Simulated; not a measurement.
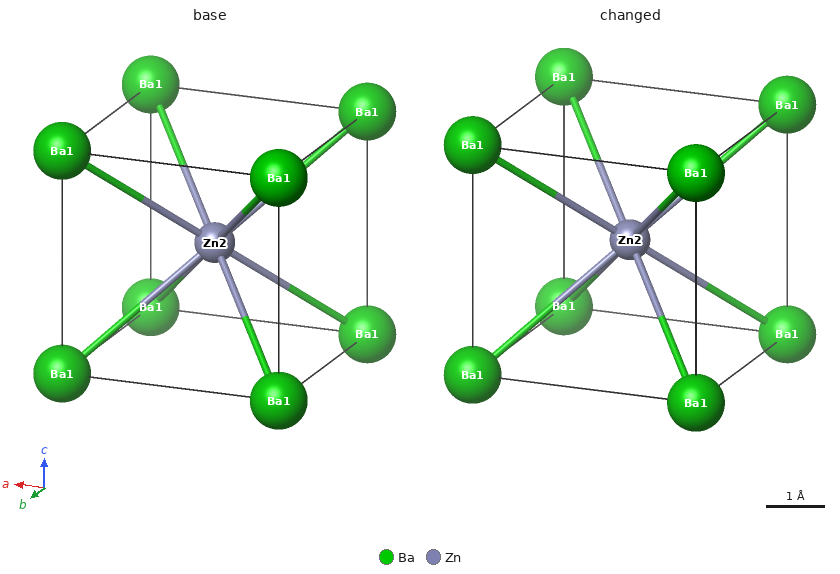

Left: a symmetric starting cell of BaZn. Right: the same structure after one change, at the same scale. Style: ball-and-stick. Shown: the cell of the calculation, from a free direction.

The calculation used DFT PBEsol, scalar-relativistic, plane waves, PAW. Settings: plane-wave cutoff 420 eV; k-point mesh 10 × 10 × 10; occupations gaussian; smearing width 0.1 eV; no spin polarisation.

What distinguishes the right structure from the left one?

All lengths are scaled by +3.1 % (volume +9.6 %), the atoms keeping their fractional coordinates. No relaxation follows. The starting cell wasn't computed here and needn't be at equilibrium, so pressure and forces aren't due to the change alone.

How do the computed properties respond?

Some distances before and after: Ba–Zn 3.532 → 3.642 Å. The space group stays Pm-3m (No. 221). The pressure is −2.7 GPa (not all of it need come from the change, since the unchanged cell can be under pressure at this level too). All forces vanish by symmetry.

The PBEsol single point behind this (2 atoms in its input) needed 9.9 s on one thread (processor not recorded). The command was `dft run input.yaml --threads 1 --pin off --max-ram 1331MiB --backend cpu --events-out ev --progress --plain --runs-dir out`. The program was a development build.
